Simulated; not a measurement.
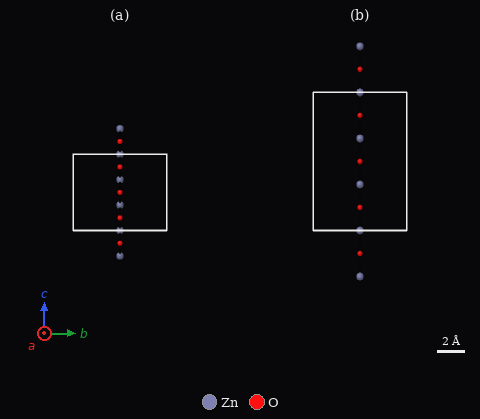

The structure of a wire of composition ZnO before (left) and after (right) a relaxation, at one scale.

A ball-and-stick model of the 3 repeat of the cell, with the vacuum cut short, seen along the a axis.

Case: strip chain of atoms.

These are results of DFT PBE, scalar-relativistic, plane waves, PAW, not measurements. Set-up: plane-wave cutoff 420 eV; k-point mesh 1 × 1 × 33; occupations gaussian; smearing width 0.05 eV; collinear spin; cell relaxed at fixed a, b, alpha, beta, gamma; force threshold 0.01 eV/Å; at most 45 steps.

**Describe what moved and what it gained.**

The energy falls by 4.159 eV per cell of the calculation in 24 accepted moves (28 points after the start). Largest force component: 1.2 eV/Å at the start, 0.00021 eV/Å at the end. The SCF was repeated 4 times at an unchanged geometry on a basis and grid sized afresh for the cell, which shifted the energy by 0.486 eV per cell of the calculation at most. The largest moves relative to the layer's centre, 0.75 Å, are those of Zn and O atoms. By element the largest moves are Zn 0.75 Å, O 0.75 Å. Along the periodic axis the drawn cell goes c 5.724 → 10.364 Å (+81.1 %). Some distances before and after: Zn–Zn 1.908 → 3.455 Å, O–Zn 1.880 → 1.732 Å. Near contacts open: Zn–Zn (1.91 → 3.45 Å). Among the angles between lasting bonds that change: O–Zn–O 61.0° → 171.8°, Zn–O–Zn 61.0° → 171.8°. The program noted that the starting moments weren't kept. The run may lie on a higher electronic state than the lowest, so the end point isn't shown to be the ground-state structure.

The PBE cell relaxation behind this (2 atoms in its input) took 3.9 min of wall time on 2 threads of Intel Xeon 6975P-C (Granite Rapids), with a peak memory of 0.73 GiB. Command: `dft run input.yaml --threads 2 --pin off --max-ram 5120MiB --backend cpu --events-out ev --progress --plain --runs-dir out`. The host was shared, and the program was a development build.
